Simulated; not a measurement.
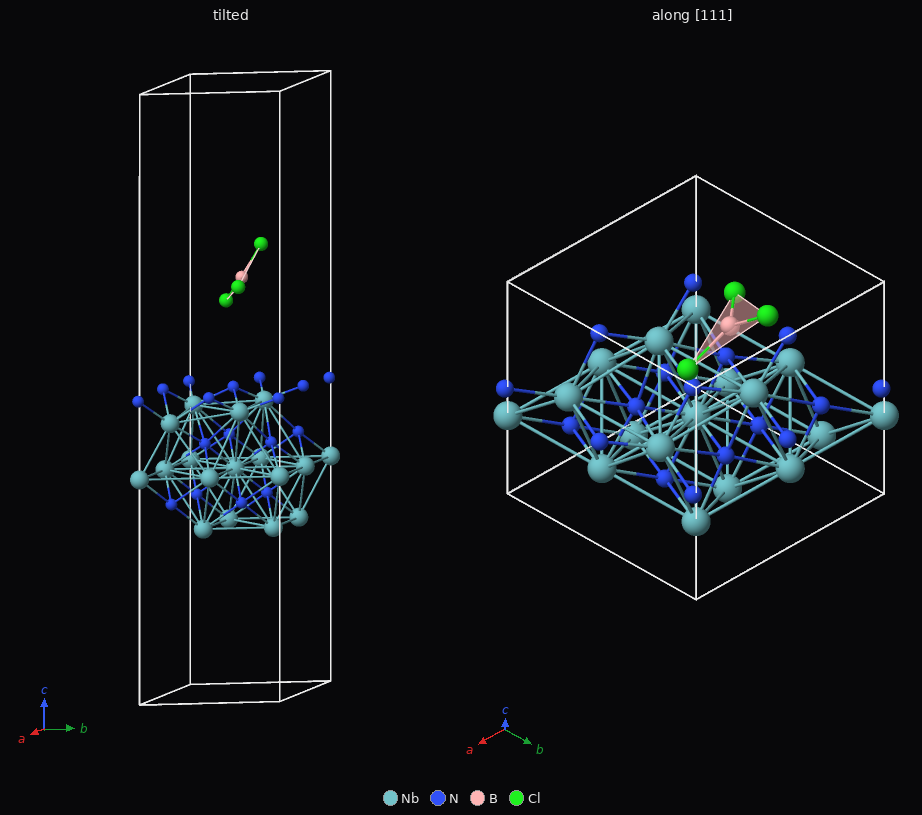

Polyhedral drawing of the structure, looking slightly off an axis and along [111]. One simulation cell is framed, with atoms on its boundary repeated.

Describe this structure.

The formula is Nb12BN12Cl3. The cell comprises 1 formula unit: 12 Nb, 1 B, 12 N, 3 Cl.

The structure comes from a structure based on an entry of the Crystallography Open Database, from which, or from its relaxed cell, a slab was cut and an adsorbate added. The atoms were relaxed in a fixed cell with DFT PBE, scalar-relativistic, plane waves, PAW, but for twelve held in place.

Some atoms or directions were held in place while the rest relaxed, and force components of up to 1.5 eV/Å remain.

The PBE relaxation behind this (28 atoms in its input) needed 7.7 min of wall time on 4 threads of Intel Xeon 6975P-C (Granite Rapids), with a peak memory of 3.3 GiB. The host was shared, and the program was a development build.
